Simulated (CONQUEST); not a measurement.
Single-point calculation at one volume of an equation of state, with input and output: SiC

System: SiC (F-43m, 4 atoms in the cell).
Method: Kohn-Sham DFT of a periodic cell, PBEsol, PseudoDojo NC PBEsol, no spin polarisation (CONQUEST 1.3).

The structure derives from an entry of the Crystallography Open Database. It belongs to a series of runs on one base structure; here: volume scaled by 0.96.

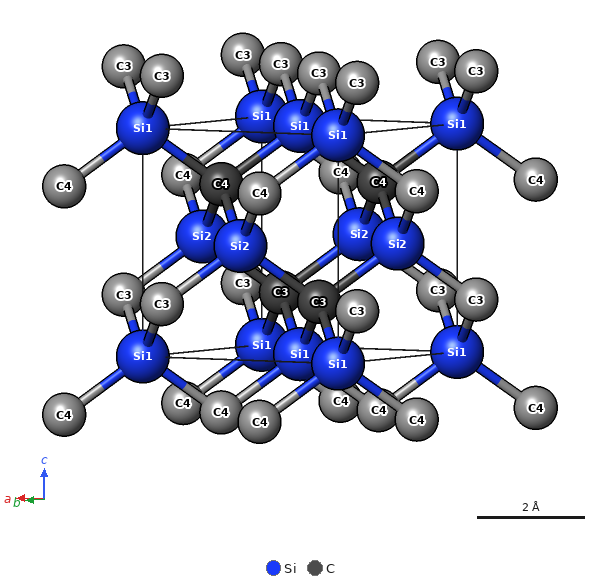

Figure 1. The input geometry (ball-and-stick view of the cell 2 times as large as that of the calculation, set on its symmetry axes, seen at an oblique angle; neighbours outside the cell are drawn fainter; atoms are numbered from 1 in the order of the input). Near neighbours in the crystal (not all of them lie inside the picture): Si has 4 C at 1.86 Å; C has 4 Si at 1.86 Å.

The input:
```
IO.Title SiC
IO.Coordinates coords.dat
IO.FractionalAtomicCoords T
IO.Iprint 2
IO.Iprint_init 1
General.NumberOfSpecies 2
General.PseudopotentialType hamann
AtomMove.TypeOfRun static
AtomMove.FullStress T
Grid.PointsAlongX 32
Grid.PointsAlongY 32
Grid.PointsAlongZ 48
DM.SolutionMethod diagon
Diag.MPMesh T
Diag.GammaCentred T
Diag.MPMeshX 9
Diag.MPMeshY 9
Diag.MPMeshZ 6
Diag.kT 0.00183747
minE.SCTolerance 1e-6
SC.MaxIters 100
IO.AtomChargeOutput T
%block ChemicalSpeciesLabel
1 28.090 Si
2 12.010 C
%endblock
```

Run on 1 thread of Intel Xeon (Sapphire Rapids), 16 GiB of memory available, shared host.

Run as:
```bash
Conquest
```

The program's output:
```
Simulation cell dimensions:     5.7446 a0 x     5.7446 a0 x     8.1241 a0

      Atomic coordinates (a0)
         Atom         X         Y         Z  Species
            1    0.0000    0.0000    0.0000        1
            2    2.8723    2.8723    4.0621        1
            3    0.0000    2.8723    2.0310        2
            4    2.8723    0.0000    6.0931        2

         Monkhorst-Pack mesh:   9 x   9 x   6 gamma-centred
        This calculation includes non-local pseudopotentials,
         with a maximum core radius of      7.03599865

    Job title: SiC
    Job to be run: static calculation

    Ground state search:
      Support functions represented with PAO basis
      1:1 PAO to SF mapping
      Non-spin-polarised electrons
      Solving for the K matrix using diagonalisation
      Using Fermi-Dirac smearing

    Integration grid size:     32 x   32 x   48

    Integration grid spacing:  0.180 a0 x 0.180 a0 x 0.169 a0

    Number of species:  2
    --------------------------------------------------------
    |   #  mass (au)  Charge (e)  SF Rad (a0)  NSF  Label  |
    --------------------------------------------------------
    |   1     28.090       4.000        7.360   13  Si     |
    |   2     12.010       4.000        6.463   13  C      |
    --------------------------------------------------------
          SCF tolerance:                 0.00000100
          SCF iterations:               100

    LibXC version:  6. 2. 2
    Using the GGA functional Perdew, Burke & Ernzerhof SOL
    Using the GGA functional Perdew, Burke & Ernzerhof SOL

           radial cut-off to be used is taken to be max PAO cut-off radius for this species:    7.035999

           greatest ang. mom. for making density from PAOs:  2

           radial cut-off to be used is taken to be max PAO cut-off radius for this species:    6.247137

           greatest ang. mom. for making density from PAOs:  2
    Minimum blocs/proc is      768. Maximum blocs/proc is      768
    set_atom_dens: In set_atomic_density, electrons :      16.000000000000
 matrix_size & matrix_size_padH =           52          52

    Screened ion int: energy:     -12.513013865569 Ha

    new_SC_potl: Starting.  Tolerance:  0.10000E-05

    PulayMixSC: Starting Pulay mixing, A_up =  0.500 A_dn =  0.500
    PulayMixSC: Spin non-polarised calculation.
          Harris-Foulkes Energy            :       -20.614885109941795 Ha
          (TS=0 as O(N) or entropic contribution is negligible)
          DFT Total Energy                 :       -20.316872394481436 Ha
          Total number of electrons        :        16.000000000000004
    PulayMixSC: Pulay iteration     1 residual:              0.16098E-01
          Harris-Foulkes Energy            :       -20.488021923955671 Ha
          GroundState Energy (E-(1/2)TS)   :       -20.488021947665843 Ha
          Free Energy (E-TS)               :       -20.488021971376014 Ha
          DFT Total Energy                 :       -20.478165664944576 Ha
          Total number of electrons        :        16.000008310207377
    PulayMixSC: Pulay iteration     2 residual:              0.46656E-02
          Harris-Foulkes Energy            :       -20.483429872846745 Ha
          (TS=0 as O(N) or entropic contribution is negligible)
          DFT Total Energy                 :       -20.483004994620771 Ha
          Total number of electrons        :        16.000009594408763
    PulayMixSC: Pulay iteration     3 residual:              0.18138E-02
          Harris-Foulkes Energy            :       -20.483049461382905 Ha
          (TS=0 as O(N) or entropic contribution is negligible)
          DFT Total Energy                 :       -20.483043924654240 Ha
          Total number of electrons        :        16.000013694990045
    PulayMixSC: Pulay iteration     4 residual:              0.85088E-04
          Harris-Foulkes Energy            :       -20.483045675304528 Ha
          (TS=0 as O(N) or entropic contribution is negligible)
          DFT Total Energy                 :       -20.483045221592590 Ha
          Total number of electrons        :        16.000013759699783
    PulayMixSC: Pulay iteration     5 residual:              0.31407E-04
          Harris-Foulkes Energy            :       -20.483045456321157 Ha
          (TS=0 as O(N) or entropic contribution is negligible)
          DFT Total Energy                 :       -20.483045453238240 Ha
          Total number of electrons        :        16.000013836438590
    PulayMixSC: Pulay iteration     6 residual:              0.24215E-05
          Harris-Foulkes Energy            :       -20.483045454686390 Ha
          (TS=0 as O(N) or entropic contribution is negligible)
          DFT Total Energy                 :       -20.483045454619766 Ha
          Total number of electrons        :        16.000013842194779
    PulayMixSC: Pulay iteration     7 residual:              0.29423E-06
    PulayMixSC: Reached SCF tolerance of  0.29423E-06 after      7 iterations
      | Number of electrons      =        16.000014
      |* band energy as 2Tr[K.H] =        -7.850466951656770 Ha
      |  screened ion-ion energy =       -12.513013865568794 Ha
      |  Ha correction           =        -0.775168734851828 Ha
      |  XC correction           =         0.655608522829525 Ha
      |* Harris-Foulkes energy   =       -20.483045454686390 Ha
      |* DFT total energy        =       -20.483045454619766 Ha
      |  estimated accuracy      =        -0.000000000066624 Ha

    force: Forces on atoms (Ha/a0)
    force:  Atom   X              Y              Z
    force:     1  -0.0000000000   0.0000000000   0.0000000000
    force:     2  -0.0000000000  -0.0000000000   0.0000000000
    force:     3  -0.0000000000  -0.0000000000  -0.0000000000
    force:     4  -0.0000000000   0.0000000000   0.0000000000

    force: Maximum force :        0.00000000(Ha/a0) on atom         3 in z direction
    force: Force Residual:        0.00000000 Ha/a0
    force: Total stress:        -12.75413305     0.00000000     0.00000000 GPa
                             0.00000000   -12.75413305     0.00000000
                             0.00000000     0.00000000   -12.66031871
    force: Average pressure:     12.72286160 GPa

    force: Finished force
    get_E_and_F: Change in energy during last step of electronic optimisation:  0.16348E-08

    BIBLIOGRAPHY: Please consider citing the following references in the conquest.bib file

    CONQUEST:         Bowler2002pt, Miyazaki2004, Nakata2020
    Basis:            Bowler2019
    DM:               Bowler:2006xr
    Pseudopotentials: Hamann2013, Bowler2019
    XC references from LibXC:
```

File coords.dat:
```
    5.7446226479     0.0000000000     0.0000000000
    0.0000000000     5.7446226479     0.0000000000
    0.0000000000     0.0000000000     8.1241232605
4
  0.0000000000   0.0000000000   0.0000000000 1 T T T
  0.5000000000   0.5000000000   0.5000000000 1 T T T
  0.0000000000   0.5000000000   0.2500000000 2 T T T
  0.5000000000   0.0000000000   0.7500000000 2 T T T
```

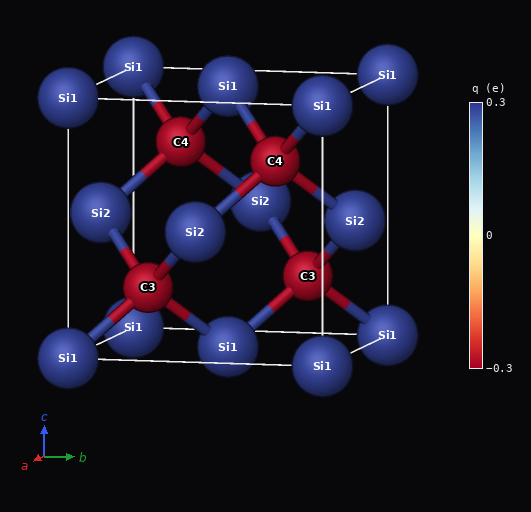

Figure 2. Mulliken charges, as the colour of each atom (ball-and-stick view of the cell 2 times as large as that of the calculation, set on its symmetry axes, seen slightly off an axis; atoms are numbered from 1 in the order of the input). By element: Si +0.28 and C −0.28 e.

Summary:

```csv
quantity,value
outcome,converged
space group (tolerance 0.01 Å),F-43m (216)
electrons treated,16
free energy,−557.3721 eV
Fermi energy,−6.693 eV
gap on the k-point mesh,1.16 eV
pressure,12.72 GPa
largest force (length of the vector),under 0.001 eV/Å
wall time,73 s
peak memory,0.56 GiB
```

Notes:

The cell is under a pressure of 12.7 GPa at this level, so it is not at its volume of zero pressure.
